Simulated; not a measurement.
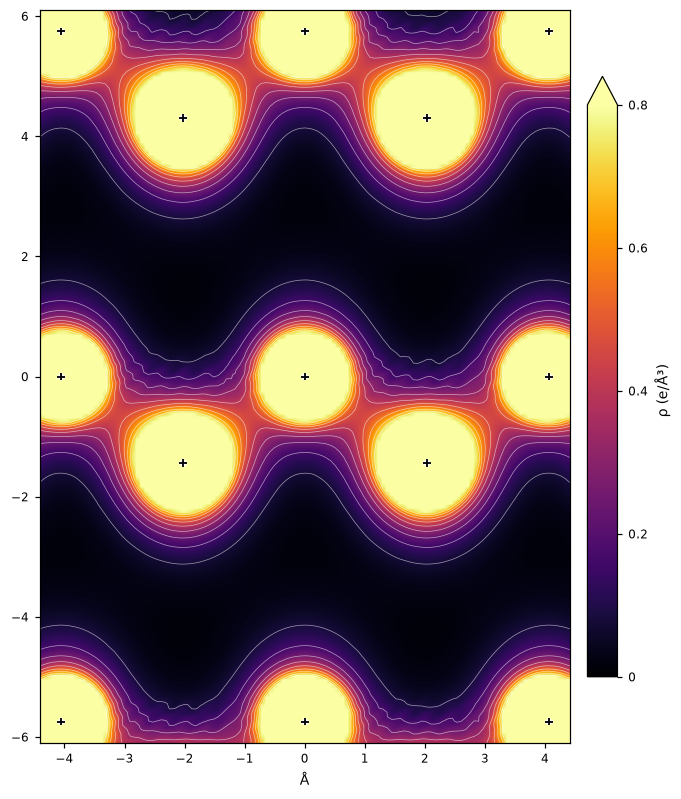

The valence pseudo-density on a plane through atoms (crosses mark nuclei in the plane).

Method: DFT PBE, scalar-relativistic, plane waves, PAW.

Candidates:
A. GaAs, a = 8.13 Å, b = 8.13 Å, c = 8.13 Å, α = 60.00°, β = 60.00°, γ = 60.00°. Space group F-43m.
B. Ti12H (slab), a = 5.88 Å, b = 5.88 Å, c = 23.65 Å, α = 90.00°, β = 90.00°, γ = 120.00°. Computed without spin polarisation.
C. Ti3AlC2, a = 3.08 Å, b = 3.08 Å, c = 18.66 Å, α = 90.00°, β = 90.00°, γ = 120.00°. Space group P6₃/mmc; computed without spin polarisation.

Question: Which candidate gave the map?

Answer: Candidate A: GaAs on the (101̄) plane of the calculation cell, which holds Ga and As. Ga–As (2.49 Å): the density is about 0.47 e/Å³ at the midpoint.

Time and hardware: 3 timed runs behind this (inputs of 12 to 16 atoms) took 7.9 s to 6.3 min of wall time each, on 2 to 4 threads of various Arm Neoverse and Intel Xeon processors. The hosts were shared, so the times are rough. The program was a development build.
